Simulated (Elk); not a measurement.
**Ge: 7 runs along one coordinate**

System: Ge (2 atoms in the cell).
Method: Kohn-Sham DFT of a periodic cell, PBEsol, APW+lo converged, no spin polarisation (Elk 11.2.3 (patched build)).

The 7 runs differ only in the geometry, by an even scaling of the cell at fixed fractional positions. The structure derives from a Materials Project entry.

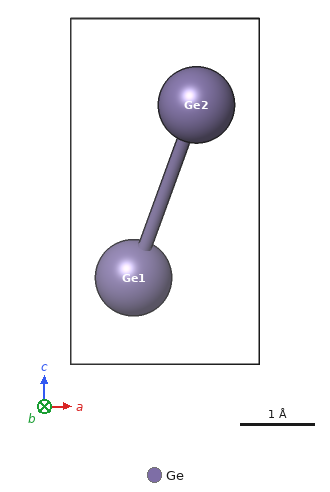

Figure 1. The structure of run 4 (ball-and-stick view of the cell of the calculation, along the b axis; atoms are numbered from 1 in the order of the input). An atom can appear more than once, as a periodic image.

**Input of run 4**
```
tasks
  0

xctype
  22

rgkmax
  10.0

gmaxvr
  20.0

lmaxapw
  10

lmaxo
  10

nrmtscf
  1.5

nxlo
  2

lorbcnd
  .true.

nempty
  8

epspot
  1e-06

epsengy
  1e-05

maxscl
  120

stype
  3

swidth
  0.001837466

tforce
  .true.

sppath
  './'

avec
  2.81201248720 -4.90325274131 0.00000000000
  2.81201248720 4.90325274131 0.00000000000
  0.00000000000 0.00000000000 8.93386127103

atoms
  1
  'Ge.in'
  2
  0.3334466300 0.6665533700 0.2500000000   0.000 0.000 0.000
  0.6665533700 0.3334466300 0.7500000000   0.000 0.000 0.000

ngridk
  10 10 6
```

Command:
```bash
OMP_NUM_THREADS=2 elk
```

Lattice vectors (Å) and fractional positions of run 4:
```
   1.488053   -2.594690    0.000000
   1.488053    2.594690    0.000000
   0.000000    0.000000    4.727596
Ge  0.333447  0.666553  0.250000
Ge  0.666553  0.333447  0.750000
```

Run 5 has the same physical settings and fractional positions; its lattice vectors (Å) are:
```
   1.497908   -2.611873    0.000000
   1.497908    2.611873    0.000000
   0.000000    0.000000    4.758905
```

**Results, with one run withheld**

```tsv
run	volume per atom (Å³)	free energy per atom, from the lowest run given (meV)
1	17.158	21.67
2	17.523	10.17
3	17.888	3.08
4	18.253	0.00
5	18.618	?
6	18.984	4.27
7	19.349	10.96
```

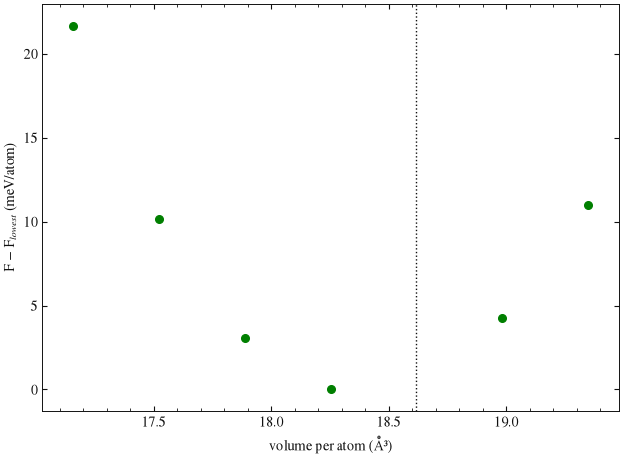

Figure 2. Free energy per atom of the runs given; the dotted line marks run 5.

Fit the runs given and predict run 5.

A cubic polynomial in V^(−2/3) (the Birch–Murnaghan form), fitted to the 6 runs given, misses them by at most 0.01 meV per atom. With x = V^(−2/3) − 0.14471 Å⁻², it reads F = 0.3941 + 1083.3 x + 4.8083e+05 x² + 3.0939e+05 x³ (meV per atom). At run 5 it gives 0.50 meV per atom, and the run itself gives 0.52. The fit has its minimum at 18.380 Å³ per atom, where V d²F/dV² gives 76.6 GPa. Cell shape and fractional positions are held, so this is the stiffness under even scaling; the relaxed bulk modulus wasn't computed.

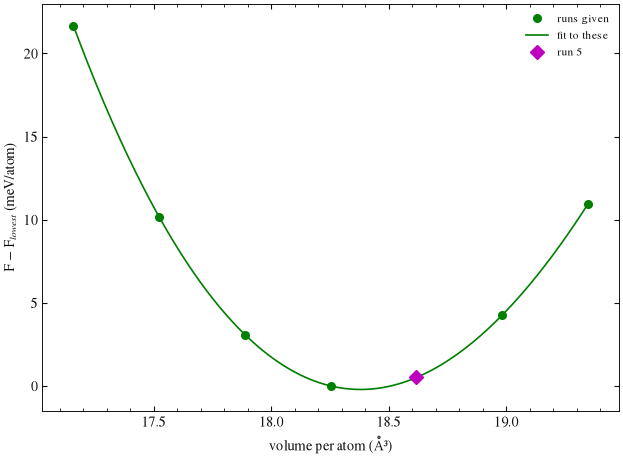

Figure 3. The fit and the withheld run.

**End of the output (run 5)**
```
[...]

Charges :
 core                        :    36.00000000
 valence                     :    28.00000000
 interstitial                :    3.229389007
 muffin-tins (core leakage)
  species : 1 (Ge)
   atom 1                    :    30.38530550     (  0.3342512329E-03)
   atom 2                    :    30.38530550     (  0.3342512329E-03)
 total in muffin-tins        :    60.77061099
 total calculated charge     :    63.99933185
 total charge                :    64.00000000
 error                       :   0.6681493058E-03

┌──────────────────────────────┐
│ Self-consistent loop stopped │
└──────────────────────────────┘

Warning : core states of species 1 leak from the muffin-tin :   0.3342512329E-03

Wrote STATE.OUT

Warning : forces can be off the total's slope at a low rgkmax or by a GGA

Forces :
 species :    1 (Ge)
  atom :    1
   Hellmann-Feynman          :     0.00000000   -0.00236857    0.00000000
   IBS                       :    -0.00000000    0.00236725   -0.00000000
   total force               :     0.00000000   -0.00000132    0.00000000
   total magnitude           :     0.00000132
  atom :    2
   Hellmann-Feynman          :    -0.00000000    0.00236857    0.00000000
   IBS                       :     0.00000000   -0.00236725   -0.00000000
   total force               :    -0.00000000    0.00000132    0.00000000
   total magnitude           :     0.00000132
```

Warnings of the run: core states of species 1 leak from the muffin-tin; forces can be off the total's slope: 2 to 8 per cent in diamond at rgkmax 7 and under, 4e-4 Ha/bohr in iron by PBE: check them with a larger rgkmax.

Run times: 7 timed runs behind this (PBEsol equation of state; inputs of 2 atoms) took 2.2 to 2.4 min of wall time each (median 2.3 min), on 2 threads of Arm Neoverse V2. The hosts were shared with other jobs.
